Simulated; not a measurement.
## Cu$_{12}$HO: 6 runs along one coordinate

System: Cu$_{12}$HO (slab, 14 atoms in the cell).
Method: DFT PBE, scalar-relativistic, plane waves, PAW, PAW set soft_1, spin-polarised.

The 6 runs differ only in the geometry, by a shift of atoms along one path in a fixed cell. The shift s is measured from run 4: H14 moves along the Cartesian direction (0.00, 0.00, 1.00), and O13 with it in fixed proportion. The structure derives from an entry of the Crystallography Open Database.

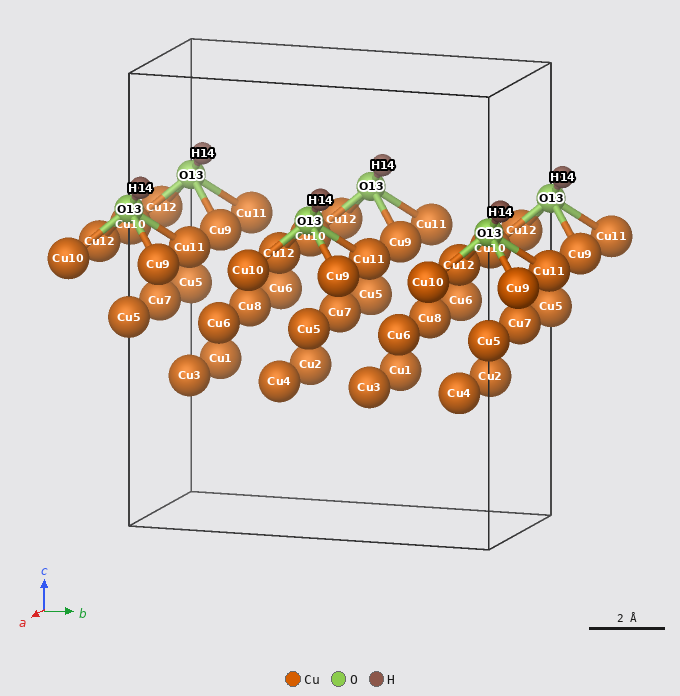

Figure 1. The structure of run 4 (ball-and-stick view of the 1 × 2 repeat of the cell, with the vacuum cut short, seen slightly off an axis; atoms are numbered from 1 in the order of the input). An atom can appear more than once, as a periodic image.

**Input of run 4**
```yaml
crystal:
  lattice:
    - [5.1319544654, 0.0, 0.0]
    - [0.0, 5.1319544654, 0.0]
    - [0.0, 0.0, 21.527931415]
  atoms:
    - { symbol: Cu, position: [0.25, 0.25, 0.1858051256] }
    - { symbol: Cu, position: [0.25, 0.75, 0.1858051256] }
    - { symbol: Cu, position: [0.75, 0.25, 0.1858051256] }
    - { symbol: Cu, position: [0.75, 0.75, 0.1858051256] }
    - { symbol: Cu, position: [0.0, 0.0, 0.2677460909] }
    - { symbol: Cu, position: [0.0, 0.5, 0.2677460909] }
    - { symbol: Cu, position: [0.5, 0.0, 0.2677460909] }
    - { symbol: Cu, position: [0.5, 0.5, 0.2677460909] }
    - { symbol: Cu, position: [0.25, 0.25, 0.3496820605] }
    - { symbol: Cu, position: [0.25, 0.75, 0.3496820605] }
    - { symbol: Cu, position: [0.75, 0.25, 0.3496820605] }
    - { symbol: Cu, position: [0.75, 0.75, 0.3496820605] }
    - { symbol: O, position: [0.0, 0.0, 0.4054235982], spin: 1.0 }
    - { symbol: H, position: [0.0974287678, 0.0974287678, 0.4382696142] }
basis:
  ecutwfc: 420
kpoints:
  mp_grid: { grid: [5, 5, 1] }
hamiltonian:
  xc: pbe
  pseudopotentials: { kind: paw, paw: { folder: soft_1 } }
scf:
  occupations: { method: gaussian, width: 0.1 }
output:
  forces: true
  eigenvalues: true
  populations: true
magnetization:
  spin_polarized: true
efield:
  axis: 3
  dipole_correction: true
  ramp_width: 0.04
```

Command:
```bash
dft run input.yaml --threads 8 --pin off --max-ram 22528MiB --backend cpu --events-out ev --progress --plain --runs-dir out
```

Run 3 differs from it as follows:
```diff
-    - { symbol: O, position: [0.0, 0.0, 0.4054235982], spin: 1.0 }
-    - { symbol: H, position: [0.0974287678, 0.0974287678, 0.4382696142] }
+    - { symbol: O, position: [0.0, 0.0, 0.393346265], spin: 1.0 }
+    - { symbol: H, position: [0.0974287678, 0.0974287678, 0.4261922811] }
```

**Results, with one run withheld**

```csv
run,shift s of H14 (Å),"free energy per atom, from the lowest run given (meV)",force along the path (eV/Å)
1,−0.7000,154.54,5.400
2,−0.4800,79.74,4.054
3,−0.2600,?,?
4,0.0000,0.00,0.682
5,0.3500,5.27,−0.948
6,0.8500,59.15,−1.816
```

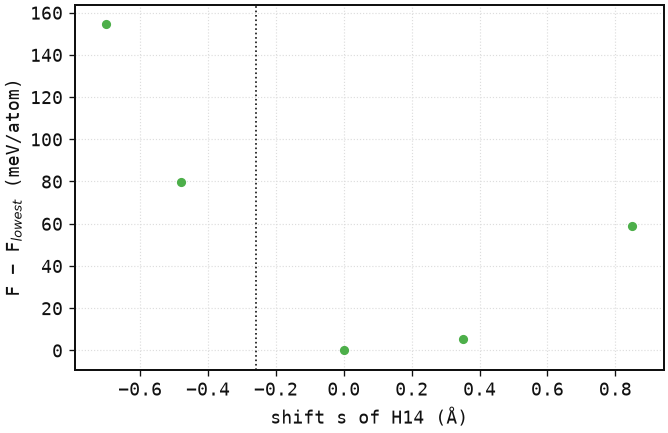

Figure 2. Free energy per atom of the runs given; the dotted line marks run 3.

Estimate the energy of run 3 from the others.

A cubic polynomial in the coordinate, fitted to the 5 runs given, misses them by at most 1.48 meV per atom. With x = s − 0.0040, it reads F = 1.2685 − 50.924 x + 194.14 x² − 62.454 x³ (meV per atom). At run 3 it gives 29.39 meV per atom, and the run itself gives 28.52. The slope of the fit gives a force −dF/ds of 2.331 eV/Å along the path (summed over the atoms that move), and the printed forces give 2.450 eV/Å. The fit has its minimum at s = 0.1447 Å. The fit misses that run by 0.87 meV per atom.

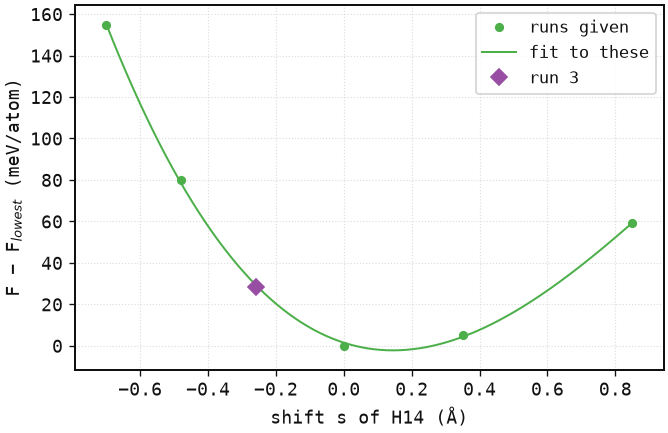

Figure 3. The fit and the withheld run.

**Output, shortened to warnings, some set-up lines, iterations and results (run 3)**
```
WARN: the starting moments were not kept: the SCF closed with an absolute magnetisation of 1.9e-5 μB, where they sum to 1 μB in size (1 site). That is at most 0.1 of that sum. Measured as dr2_m measures the in/out step, that magnetisation stands 5.5e-11 eV from none, at or under the dr2_threshold of 1.0e-7 eV: it is no larger than a step whose dr2_m would equal this threshold. The system may hold …
Basis set: ecut = 420 eV, 11071 PW (Γ), exchange–correlation on 72×72×288 points (8 copies of the dense FFT grid, shifted against one another)
Symmetry: 2 space group operations
k-points: 9 of 25 (time reversal used)
Initial density: superposition of atomic densities (neutral atoms: chi_scale 0, normalization atom)
[...]
SCF iter   1: F=—  HF=-80089.945527 eV  |F-HF|=—  |Δ(HF+E_count)|=         —  Δρ=6.48e-2 (↑5.88e-2 ↓6.48e-2)  dr2=5.43e1  dr2_m=6.77e-1  M=0.101 μB ∫|m|=0.224 μB  β_m=0.30  …
SCF iter   2: F=—  HF=-80081.265466 eV  |F-HF|=—  |Δ(HF+E_count)|=    8.68e0  Δρ=2.10e-2 (↑9.51e-3 ↓2.10e-2)  dr2=4.68e0  dr2_m=3.35e-1  M=0.133 μB ∫|m|=0.218 μB  β_m=0.30  …
SCF iter   3: F=—  HF=-80080.582245 eV  |F-HF|=—  |Δ(HF+E_count)|=   6.83e-1  Δρ=1.81e-2 (↑1.14e-2 ↓1.81e-2)  dr2=4.73e0  dr2_m=1.77e-1  M=0.098 μB ∫|m|=0.168 μB  β_m=0.30  …
SCF iter   4: F=—  HF=-80080.001390 eV  |F-HF|=—  |Δ(HF+E_count)|=   5.81e-1  Δρ=1.05e-2 (↑5.99e-3 ↓1.05e-2)  dr2=1.86e0  dr2_m=9.23e-2  M=0.085 μB ∫|m|=0.148 μB  β_m=0.30  …
SCF iter   5: F=—  HF=-80079.780447 eV  |F-HF|=—  |Δ(HF+E_count)|=   2.21e-1  Δρ=4.40e-3 (↑4.40e-3 ↓4.16e-3)  dr2=1.49e-1  dr2_m=4.98e-2  M=0.079 μB ∫|m|=0.131 μB  β_m=0.30  …
[... 9 lines ...]
SCF iter  15: F=—  HF=-80079.828816 eV  |F-HF|=—  |Δ(HF+E_count)|=   9.37e-7  Δρ=4.07e-6 (↑4.04e-6 ↓4.07e-6)  dr2=1.92e-7  dr2_m=1.72e-8  M=-0.000 μB ∫|m|=0.000 μB  β_m=0.50  …
SCF iter  16: F=—  HF=-80079.828816 eV  |F-HF|=—  |Δ(HF+E_count)|=   5.49e-7  Δρ=2.05e-6 (↑2.05e-6 ↓1.66e-6)  dr2=2.57e-8  dr2_m=7.81e-9  M=-0.000 μB ∫|m|=0.000 μB  β_m=0.54  …
SCF iter  17: F=—  HF=-80079.828816 eV  |F-HF|=—  |Δ(HF+E_count)|=   3.30e-7  Δρ=5.16e-7 (↑4.64e-7 ↓5.16e-7)  dr2=1.19e-9  dr2_m=7.74e-10  M=-0.000 μB ∫|m|=0.000 μB  β_m=0.63 …
SCF iter  18: F=-80079.828816 eV  HF=-80079.828816 eV  |F-HF|=9.44e-9  |Δ(HF+E_count)|=   1.54e-8  Δρ=3.44e-7 (↑3.21e-7 ↓3.44e-7)  dr2=1.16e-9  dr2_m=1.39e-10  M=-0.000 μB …
SCF 1 converged in 18 iterations: F = -80079.828816 eV  dr2 = 1.16e-9
WARN: the starting moments were not kept: the SCF closed with an absolute magnetisation of 1.9e-5 μB, where they sum to 1 μB in size (1 site). That is at most 0.1 of that sum. Measured as dr2_m measures the in/out step, that magnetisation stands 5.5e-11 eV from none, at or under the dr2_threshold …
SCF converged after 18 iterations
Magnetization: -0.0000 μB (117.5000 up, 117.5000 down)
Absolute magnetization: 0.0000 μB (∫|ρ↑−ρ↓|, with the PAW one-centre terms)
Spin contamination: 0.0000 ħ² per cell (⟨S²⟩ above its minimum at these occupations)
Per-site moments (μB) at R_I (Å): [(-5.515663201268349e-7, 1.0438682577026481), (-5.10877607714246e-7, 1.0438682577026481), (-5.108776072359178e-7, 1.0438682577026481), (-4.5702022807175653e-7, 1.0438682577026481), (-3.600198202040243e-7, 1.0438373335764732), (7.396483762429312e-8, …
Free energy (F): -80079.828816 eV
[...]
```

Warnings of the run: some starting moments were not kept.

Timing: 6 timed runs behind this (PBE single point; inputs of 14 atoms) took 76 to 97 s of wall time each (median 82 s), on 8 threads of Arm Neoverse N1. The hosts were shared, so the times are rough. The program was a development build.
